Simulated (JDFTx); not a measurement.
**Energy of In2Au along an even scaling of the cell**

System: In2Au (Fm-3m, 3 atoms in the cell).
Method: Kohn-Sham DFT of a periodic cell, PBEsol, PseudoDojo-SR-PBEsol-0.4.1-standard, no spin polarisation (JDFTx 1.7.0 (patched build)).

The 7 runs differ only in the geometry, by an even scaling of the cell at fixed fractional positions. The structure derives from an entry of the Crystallography Open Database.

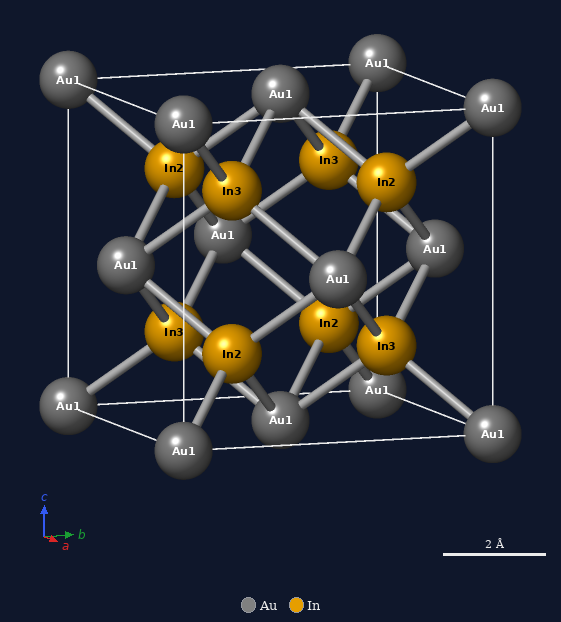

Figure 1. The structure of run 4 (ball-and-stick view of the cell 4 times as large as that of the calculation, set on its symmetry axes, seen slightly off an axis; atoms are numbered from 1 in the order of the input). An atom can appear more than once, as a periodic image.

**Input of run 4**
```
lattice \
    0.0000000000     6.1434996312     6.1434996312 \
    6.1434996312     0.0000000000     6.1434996312 \
    6.1434996312     6.1434996312     0.0000000000
coords-type Lattice
ion Au     0.0000000000     0.0000000000     0.0000000000 1
ion In     0.7500000000     0.7500000000     0.7500000000 1
ion In     0.2500000000     0.2500000000     0.2500000000 1

ion-species pseudo/Au.upf
ion-species pseudo/In.upf
elec-cutoff 38 304
elec-ex-corr gga-PBEsol
kpoint-folding 7 7 7
elec-smearing Fermi 0.0018374661
elec-n-bands 30
electronic-SCF nIterations 100 energyDiffThreshold 1e-09
electronic-minimize nIterations 30 energyDiffThreshold 1e-7
forces-output-coords Cartesian

dump-name run.$VAR
dump End Ecomponents EigStats BandEigs Kpoints Forces Stress
```

Command:
```bash
jdftx -c 1 -i In2Au.in -o In2Au.out
```

Lattice vectors (Å) and fractional positions of run 4:
```
   0.000000    3.251000    3.251000
   3.251000    0.000000    3.251000
   3.251000    3.251000    0.000000
Au  0.000000  0.000000  0.000000
In  0.750000  0.750000  0.750000
In  0.250000  0.250000  0.250000
```

Run 6 differs from it as follows:
```diff
-    0.0000000000     6.1434996312     6.1434996312 \
-    6.1434996312     0.0000000000     6.1434996312 \
-    6.1434996312     6.1434996312     0.0000000000
+    0.0000000000     6.2243444236     6.2243444236 \
+    6.2243444236     0.0000000000     6.2243444236 \
+    6.2243444236     6.2243444236     0.0000000000
```

**Results, with one run withheld**

| run | volume per atom (Å³) | free energy per atom, from the lowest run given (meV) | pressure (GPa) |
| --- | --- | --- | --- |
| 1 | 21.532 | 38.80 | 7.10 |
| 2 | 21.990 | 21.49 | 5.02 |
| 3 | 22.448 | 9.77 | 3.19 |
| 4 | 22.907 | 2.87 | 1.65 |
| 5 | 23.365 | 0.00 | 0.35 |
| 6 | 23.823 | ? | ? |
| 7 | 24.281 | 4.55 | −1.92 |

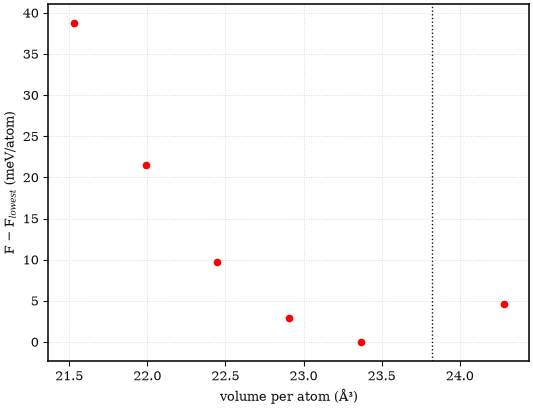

Figure 2. Free energy per atom of the runs given; the dotted line marks run 6.

What should run 6 give?

A cubic polynomial in V^(−2/3) (the Birch–Murnaghan form), fitted to the 6 runs given, misses them by at most 0.04 meV per atom. With x = V^(−2/3) − 0.12464 Å⁻², it reads F = 5.0463 + 3846.3 x + 7.4059e+05 x² + 8.0192e+06 x³ (meV per atom). At run 6 it gives 0.77 meV per atom, and the run itself gives 0.65. The slope of the fit gives a pressure −dF/dV of −0.82 GPa there, and the run prints −0.83 GPa. The fit has its minimum at 23.489 Å³ per atom, where V d²F/dV² gives 60.9 GPa: the bulk modulus at this level, since symmetry fixes the shape and the positions.

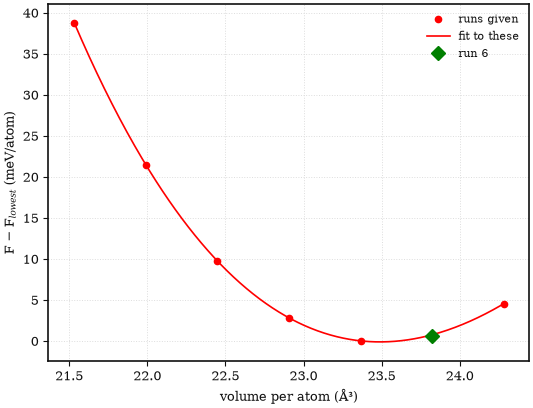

Figure 3. The fit and the withheld run.

**Some lines of the output (run 6)**
```
[...]
unit cell volume = 482.293
     Etot =     -251.3007364430021653
        F =     -251.3012036828414466
	HOMO-LUMO gap: +0.003035
	Optical gap  : +0.015002 at state 5 ( [ +0.000000 +0.142857 +0.285714 ] spin 0 )
```

Notes: Spin–orbit coupling is left out, which matters for Au.

Run times: 7 timed runs behind this (PBEsol equation of state; inputs of 3 atoms) took 87 s to 2.1 min of wall time each (median 2 min), on one thread of Intel Xeon 6975P-C (Granite Rapids). The hosts were shared with other jobs.
